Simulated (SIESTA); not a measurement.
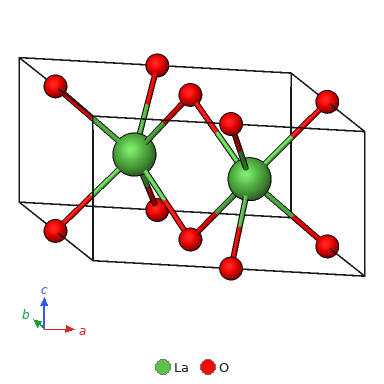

System: La₂O₃, space group P-62m (No. 189). The picture shows the conventional cell.

Structure:
```xyz
5
Lattice="6.2668 0.0000 0.0000 -3.1334 5.4272 0.0000 0.0000 0.0000 3.2998" Properties=species:S:1:pos:R:3 pbc="T T T"
La    3.1334    1.8091    1.6499
La    0.0000    3.6181    1.6499
O     3.1836    0.0000    0.0000
O    -1.5918    2.7571    0.0000
O     1.5416    2.6701    0.0000
```

Computed with SIESTA 5.4.2: DFT in numerical atomic orbitals with pseudopotentials, no spin polarisation; energies at scaled volumes of the given cell, shape and fractions fixed, counted from the fit's minimum, third-order Birch-Murnaghan fit. Level: LDA.

k mesh 4×4×6; occupations Fermi–Dirac; smearing width 0.05 eV; potentials PseudoDojo 0.4 standard, converted to PSML, two zetas on semicore shells; program settings basis DZP, mesh cutoff 800 Ry.

Predict the energy and pressure against volume. The volume takes the values 21.10, 21.55, 22.00, 22.45, 22.89, 23.34, 23.79 Å³/atom.

A third-order Birch–Murnaghan fit gives V0 = 22.96 Å³/atom, B0 = 104 GPa and B′ = 4.4. The energy is 56.79 meV/atom at volume 21.10 Å³/atom and 9.11 meV/atom at 23.79 Å³/atom; the lowest computed point is at volume 22.89 Å³/atom (0.06 meV/atom). The pressure falls from 10.49 GPa at volume 21.10 Å³/atom to −3.37 GPa at 23.79 Å³/atom, and changes sign near 22.96 Å³/atom.

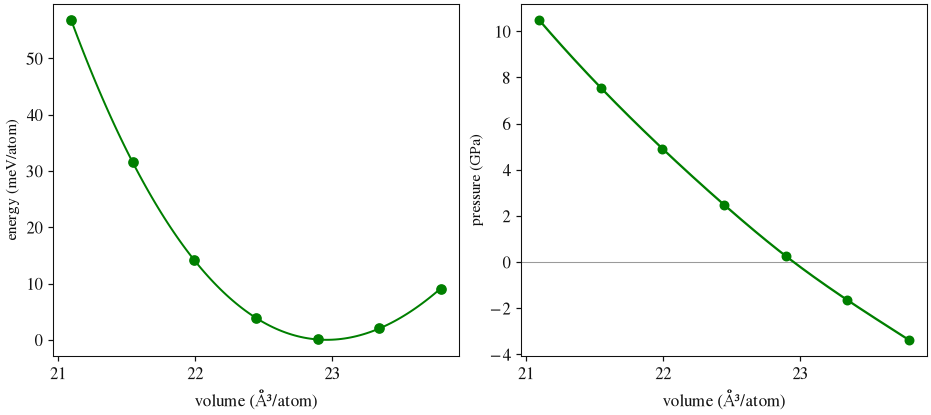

Note: mulliken charges of long orbitals; potentials made for another functional; shape and atomic fractions are frozen while scaling, which makes layered, chain and framework solids too stiff.

Time and hardware: the LDA equation of state behind this (5 atoms in its input) took 12 min on one thread of Arm Neoverse V1. The host was shared with other jobs.
